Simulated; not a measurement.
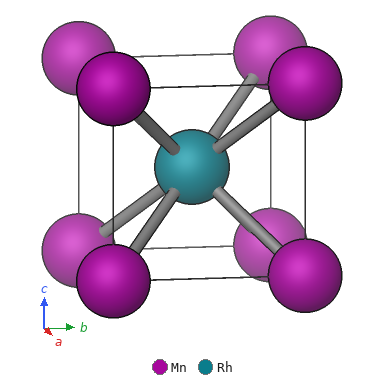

System: MnRh, space group Pm-3m (No. 221). The picture shows the conventional cell.

Structure:
```cif
data_structure
_symmetry_space_group_name_H-M 'P 1'
_symmetry_Int_Tables_number 1
_cell_length_a 3.0237
_cell_length_b 3.0237
_cell_length_c 3.0237
_cell_angle_alpha 90.000
_cell_angle_beta 90.000
_cell_angle_gamma 90.000
_cell_volume 27.64
loop_
_atom_site_label
_atom_site_type_symbol
_atom_site_fract_x
_atom_site_fract_y
_atom_site_fract_z
_atom_site_occupancy
Mn1 Mn 0.00000 0.00000 0.00000 1
Rh1 Rh 0.50000 0.50000 0.50000 1
```

How it was computed, with an electronic-structure code: volume, enthalpy and cell of a crystal along a series of hydrostatic pressures at zero temperature, keeping its symmetry; changes are against the given cell; the k mesh follows the cell and the gap; plane waves with PAW datasets, Γ-centred k mesh. Level: r2SCAN, collinear spin. The state reached is ferromagnetic.

```tsv
setting	value
wave cutoff	500 eV
occupations	Gaussian
k mesh at zero pressure	14×14×14
smearing width at zero pressure	0.1 eV
```

The change of b equals the change of a; the change of c equals the change of a.

Describe the result: the volume change and change of a against applied pressure. The applied pressure takes the values −2, 0, 2, 5, 10, 20, 40 GPa.

The volume change falls from 1.15 % at applied pressure −2 GPa to −13.62 % at 40 GPa. The change of a falls from 0.38 % at applied pressure −2 GPa to −4.76 % at 40 GPa. The solid is metallic at every point.

```
applied pressure (GPa)  volume change (%)  change of a (%)
                    -2               1.15             0.38
                     0               0.00             0.00
                     2              -1.06            -0.36
                     5              -2.50            -0.84
                    10              -4.66            -1.58
                    20              -8.25            -2.83
                    40             -13.62            -4.76
```

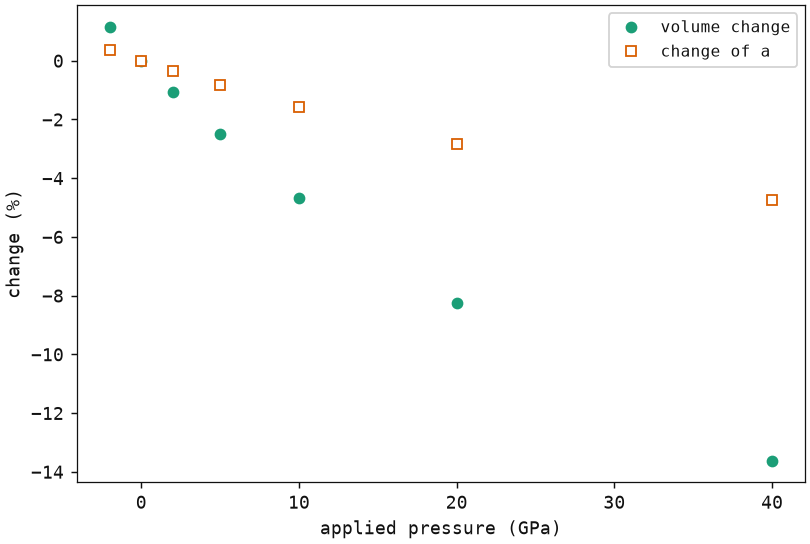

Keep in mind: state may not be the lowest.

Run times: 7 timed runs behind this (inputs of 2 atoms) needed 93 s to 2.4 min of wall time each (median 1.9 min), on one thread of Arm Neoverse V1. For example: r2SCAN cell relaxation, 2.4 min. Launch command: `dft run input.yaml --threads 1 --pin off --max-ram 2560MiB --backend cpu --events-out ev --progress --plain --runs-dir out`. The hosts were shared with other jobs. The program was a development build.
